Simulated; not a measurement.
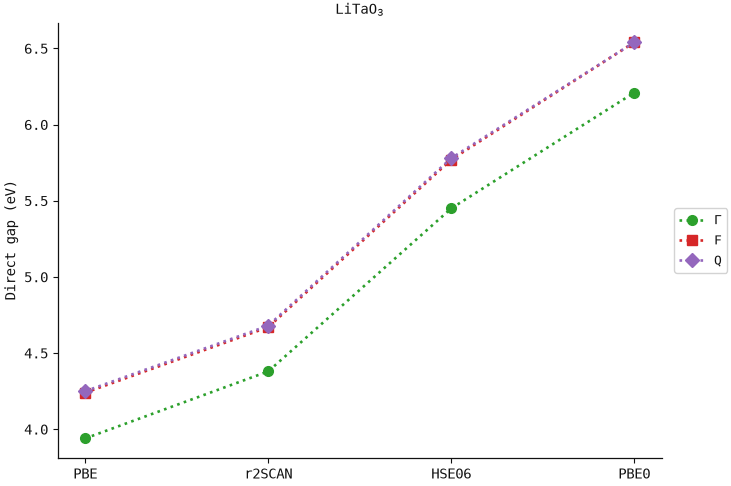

Direct gap at each named k point, by several methods on one cell of LiTaO₃, space group R3c, 10 atoms in the primitive cell, relaxed with r2SCAN; a = 5.137 Å, c = 13.800 Å (hexagonal axes). All runs are without spin-orbit coupling and carry no moments. In reduced coordinates of the cell that was run, F is (0.5, 0.5, 0) and Q is (0.632, 0.368, 0). The cell is at 5 GPa in PBE.

Question: Does HSE06 open these direct gaps by one amount over PBE?

Answer: The shifts are +1.51 eV at Γ, +1.53 eV at F and +1.53 eV at Q, and at points that aren't plotted +1.58 eV (L), +1.65 eV (Z) and +1.56 eV (B): over the named points that both runs hold, a spread of 0.14 eV on a mean of 1.56 eV, so one shift describes them well.

Question: How do the methods rank at Γ?

Answer: From low to high: PBE 3.94, r2SCAN 4.38, HSE06 5.45, PBE0 6.21 eV.

```csv
method,program,Γ (eV),F (eV),Q (eV)
PBE,unnamed code,3.94,4.24,4.25
r2SCAN,unnamed code,4.38,4.67,4.68
HSE06,unnamed code,5.45,5.77,5.78
PBE0,unnamed code,6.21,6.54,6.54
```

Settings. PBE: built-in PAW set, 6×6×6 k mesh, 420 eV cutoff, Fermi-Dirac smearing of 0.02 eV. r2SCAN: built-in PAW set, 6×6×6 k mesh, 500 eV cutoff, fixed occupations. HSE06: built-in PAW set, 4×4×4 k mesh, 420 eV cutoff, fixed occupations. PBE0: built-in PAW set, 4×4×4 k mesh, 420 eV cutoff, fixed occupations.

Spin-orbit coupling is left out, which matters for Ta. The cell comes from a database of computed structures, and whether it is the stable form of this composition wasn't checked. r2SCAN, HSE06 and PBE0: the PAW data sets were made with another functional. LDA, GGA and most meta-GGA functionals understate gaps. In reduced coordinates of the cell that was run, L is (0.5, 0, 0), Z is (0.5, 0.5, 0.5) and B is (0.764, 0.5, 0.236).

Wall-clock times with 10 atoms in the input: PBE band structure, 8.8 s; r2SCAN single point, 10 s; HSE06 single point, 1.8 min; PBE0 single point, 1.8 min. They ran on 4 threads of Arm Neoverse V1. Launch command: `dft run input.yaml --threads 4 --pin off --max-ram 6451MiB --backend cpu --events-out ev --progress --plain --runs-dir out`. This isn't a like-for-like benchmark. The hosts were shared, so the times are rough. The program was a development build.
